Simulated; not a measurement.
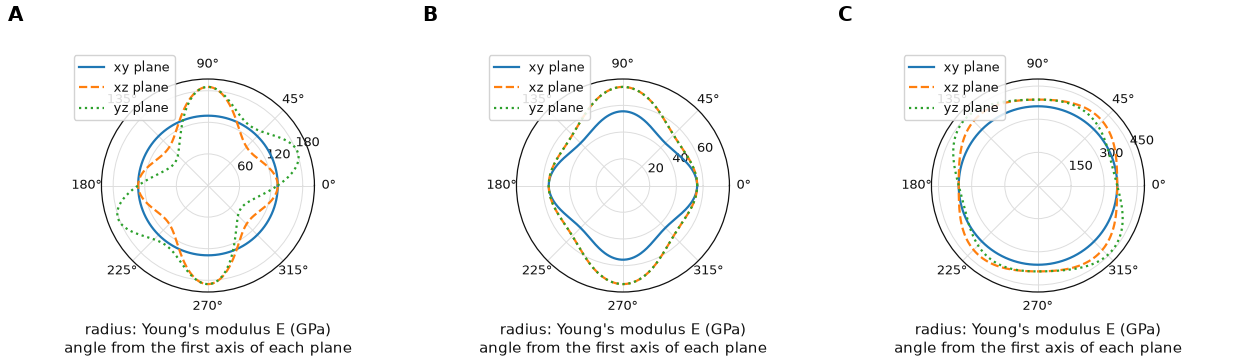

Each panel shows the Young's modulus as a function of direction in the xy, xz and yz planes for one of these solids: InGaP₂, R3m (No. 160), 22.1 Å³/atom, ions clamped; Mo₂N, R-3m (No. 166), 11.6 Å³/atom, ions clamped; SiO₂, I-42d (No. 122), 14.7 Å³/atom, ions relaxed.

Calculation: elastic stress-strain coefficients at zero temperature from small strains of the given cell, Voigt order xx yy zz yz xz xy, Cartesian axes of the cell vectors; plane waves with PAW datasets, Γ-centred k mesh. Level: LDA, no spin polarisation.

Question: Match the panels to the solids.

Answer: A is InGaP₂ (E along x, y, z: 133, 133, 187 GPa); B is SiO₂ (E along x, y, z: 55.6, 55.6, 73.8 GPa); C is Mo₂N (E along x, y, z: 359, 359, 389 GPa).

For InGaP₂, limits of the calculation: a crossing between the sampled k points may be missed.

For Mo₂N, limits of the calculation: metal sensitive to the k mesh; no spin polarisation, a magnetic state may lie lower.

Cost: 3 timed runs behind this (LDA elastic-constant; inputs of 3 to 6 atoms) took 5.1 to 11 min of wall time each, on 1 to 2 threads of various AMD EPYC, Arm Neoverse and Intel Xeon processors. The hosts were shared, and the program was a development build.
